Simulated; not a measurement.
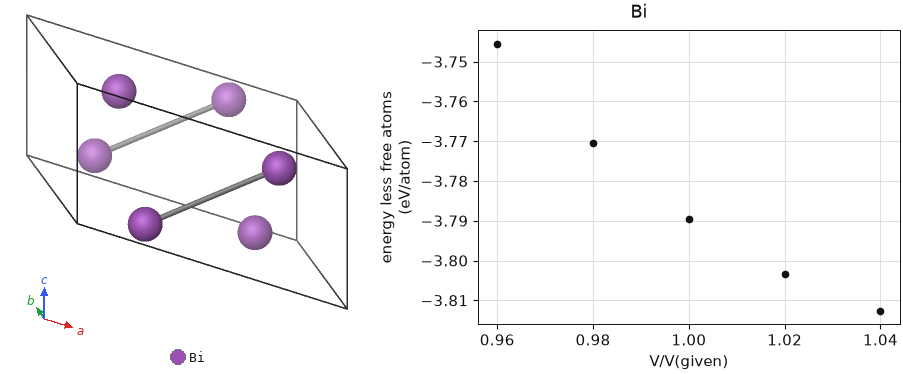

The figure shows the energy less free atoms against V/V(given) for Bi, space group C2/m (No. 12). The conventional cell is drawn beside the plot.

The given structure:
```
CELL_PARAMETERS angstrom
3.33628 -3.05540 0.00000
3.33628 3.05540 0.00000
-1.15098 0.00000 3.09291
ATOMIC_POSITIONS crystal
Bi 0.25180 0.25180 0.14900
Bi 0.74820 0.74820 0.85100
```

Computed with an electronic-structure code: periodic Kohn-Sham DFT of a crystal at fixed atoms, scaled to the stated factor times the given cell; pressure positive in compression, energy less spherical unpolarised free atoms. Level: PBE, no spin-orbit coupling.

```
           setting              value
            method  all-electron LAPW
        relativity             scalar
            k mesh             8×8×12
       occupations        Fermi–Dirac
    smearing width            0.05 eV
basis error target       1 (meV/atom)
           nucleus           Gaussian
```

V(given) is 31.53 Å³/atom.

From this curve and the settings, what does the calculation give for the pressure at the same points?

The pressure falls from 7.139 GPa at V/V(given) 0.96 to 1.771 GPa at 1.04.

```
V/V(given)  pressure (GPa)
      0.96           7.139
      0.98           5.578
      1.00           4.173
      1.02           2.909
      1.04           1.771
```

Note: no spin-orbit coupling on heavy atoms; the volumes run don't bracket the minimum of the energy, so any equilibrium value is extrapolated; the atomic fractions, and in a volume scan the shape, are frozen while scaling, which makes layered, chain and framework solids too stiff.

Time and hardware: 5 timed runs behind this (inputs of 2 atoms) took 67 to 86 s of wall time each (median 68 s), on one thread (processor not recorded). The program was a development build.
